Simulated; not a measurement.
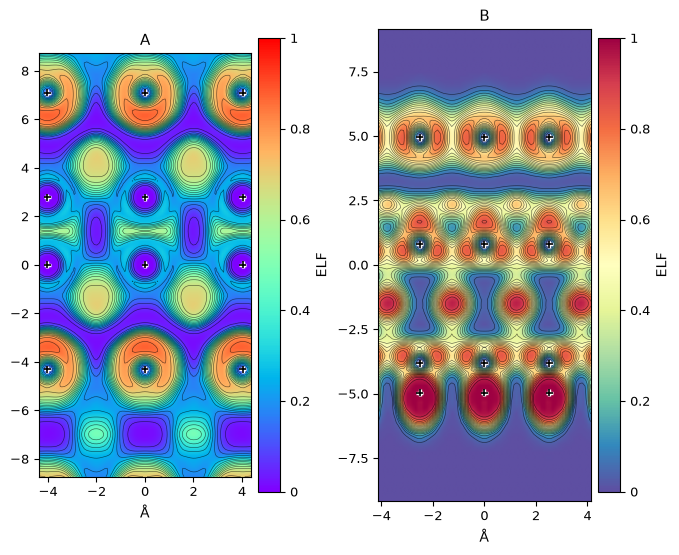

The ELF of 2 systems, each on a plane through atoms (crosses mark nuclei in the plane).

Theory: DFT PBE+D3(BJ), scalar-relativistic, plane waves, PAW.

System 1: HC4 (slab), the (010) plane of the calculation cell, a cut from vacuum to vacuum. Relaxed with some atoms or directions held in place (force components of up to 1.0 eV/Å remain); the program warned that a starting moment wasn't kept; spin-polarised, but the moments vanished.

```xyz
10
Lattice="2.5151 0.0000 0.0000 -1.2575 2.1781 0.0000 0.0000 0.0000 26.8141" Properties=species:S:1:pos:R:3 pbc="T T T"
H     0.0000    0.0000    8.5001
C     0.0000    0.0000    9.6399
C     1.2576    0.7260   10.1534
C     1.2576    0.7260   11.6936
C     0.0000    1.4521   12.2069
C     0.0000    1.4521   13.7824
C     0.0000    0.0000   14.2571
C     0.0000    0.0000   18.4090
C     1.2576    0.7260   18.4087
H     0.0000    1.4521   15.5790
```

System 2: InSe, the (010) plane of the conventional cell. Space group P6₃/mmc.

Q: Match each panel to its system.

A: Panel A is system 2, InSe: the plane holds In and Se. In–In (2.79 Å): the ELF reaches about 0.55 near the midpoint. Panel B is system 1, HC4: the plane holds H and C. C–H (1.14 Å): the ELF climbs to about 1 towards the hydrogen, as it does in any bond to H; an ordinary covalent bond to hydrogen.

Wall times: PBE+D3(BJ) single point (8 atoms), 55 s on 4 threads; PBE+D3(BJ) relaxation (10 atoms), 11 min on one thread. They ran on Intel Xeon at 2.7 GHz. Launch command of the longer: `dft run input.yaml --threads 1 --pin off --max-ram 2560MiB --backend cpu --events-out ev --progress --plain --runs-dir out`. Each time covers all that its run computed. The hosts were shared, so the times are rough. The program was a development build.
